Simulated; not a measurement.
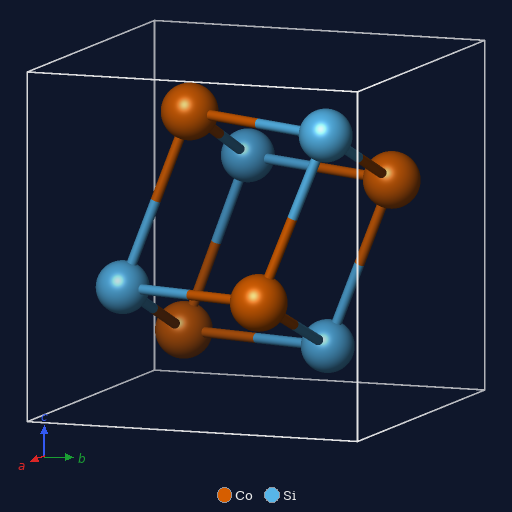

System: CoSi, space group P2_13 (No. 198). The picture shows the cell.

The given structure:
```
CELL_PARAMETERS angstrom
4.43085 0.00000 0.00000
0.00000 4.43085 0.00000
0.00000 0.00000 4.43085
ATOMIC_POSITIONS crystal
Co 0.14502 0.14502 0.14502
Co 0.35498 0.85498 0.64502
Co 0.64502 0.35498 0.85498
Co 0.85498 0.64502 0.35498
Si 0.84316 0.84316 0.84316
Si 0.65684 0.15684 0.34316
Si 0.34316 0.65684 0.15684
Si 0.15684 0.34316 0.65684
```

Displacement pattern for amplitude 1 (x, y, z for each atom, in the order of the cell):
```json
{"atom": "Co1", "x": "0.58", "y": "0.58", "z": "0.58"}
{"atom": "Co2", "x": "-0.58", "y": "-0.58", "z": "0.58"}
{"atom": "Co3", "x": "0.58", "y": "-0.58", "z": "-0.58"}
{"atom": "Co4", "x": "-0.58", "y": "0.58", "z": "-0.58"}
{"atom": "Si5", "x": "0.05", "y": "0.05", "z": "0.05"}
{"atom": "Si6", "x": "-0.05", "y": "-0.05", "z": "0.05"}
{"atom": "Si7", "x": "0.05", "y": "-0.05", "z": "-0.05"}
{"atom": "Si8", "x": "-0.05", "y": "0.05", "z": "-0.05"}
```

Method: a normal mode of the cell frozen into a crystal at growing amplitude, by plane-wave density functional theory with PAW datasets, free energies less that of the undisturbed cell, pressure positive in compression; scalar-relativistic. Level: PBE, no spin polarisation.

```csv
setting,value
wave cutoff,420 eV
k mesh,10×10×10
occupations,Gaussian
smearing width,0.15 eV
k shift,"(0, 0, 0) (mesh steps)"
start,relaxed
```

Predict the energy change, force along the mode and pressure against mode amplitude. The mode amplitude takes the values −0.120, −0.090, −0.060, −0.030, 0.000, 0.030, 0.060, 0.090, 0.105, 0.120 Å.

The energy rises on both sides of the starting structure, which is therefore the lowest of these points. The energy change is 205.7 meV/cell at mode amplitude −0.120 Å and 240.3 meV/cell at 0.120 Å; the lowest computed point is at mode amplitude 0.000 Å (0.0 meV/cell), in a single well. The force along the mode falls from 3.45 eV/Å at mode amplitude −0.120 Å to −4.26 eV/Å at 0.120 Å, and changes sign near 0.000 Å. The pressure goes from 3.959 GPa at mode amplitude −0.120 Å to 0.150 GPa at 0.120 Å, not monotonically, with a low of −0.489 GPa at 0.060 Å, and changes sign near −0.001 Å and 0.112 Å.

```csv
"mode amplitude, largest move (Å)",energy change (meV/cell),force along the mode (eV/Å),pressure (GPa)
-0.120,205.7,3.45,3.959
-0.090,115.7,2.56,2.612
-0.060,51.6,1.71,1.496
-0.030,13.0,0.86,0.617
0.000,0.0,-0.01,-0.014
0.030,13.9,-0.93,-0.386
0.060,56.7,-1.94,-0.489
0.090,131.2,-3.04,-0.314
0.105,181.2,-3.63,-0.118
0.120,240.3,-4.26,0.150
```

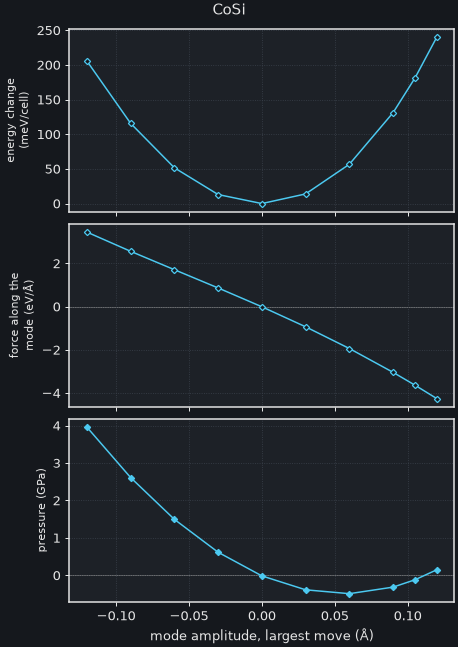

Note: no spin polarisation, a magnetic state may lie lower.

Run times: 10 of the runs behind this (PBE single point; inputs of 8 atoms) took 11 to 19 s of wall time each (median 14 s), on 2 threads of Intel Xeon Platinum 8259CL (Skylake/Cascade Lake) or Intel Xeon at 2.7 GHz. Launch command: `dft run input.yaml --threads 2 --pin off --max-ram 5120MiB --backend cpu --events-out ev --progress --plain --runs-dir out`. The hosts were shared, so the times are rough. The program was a development build.
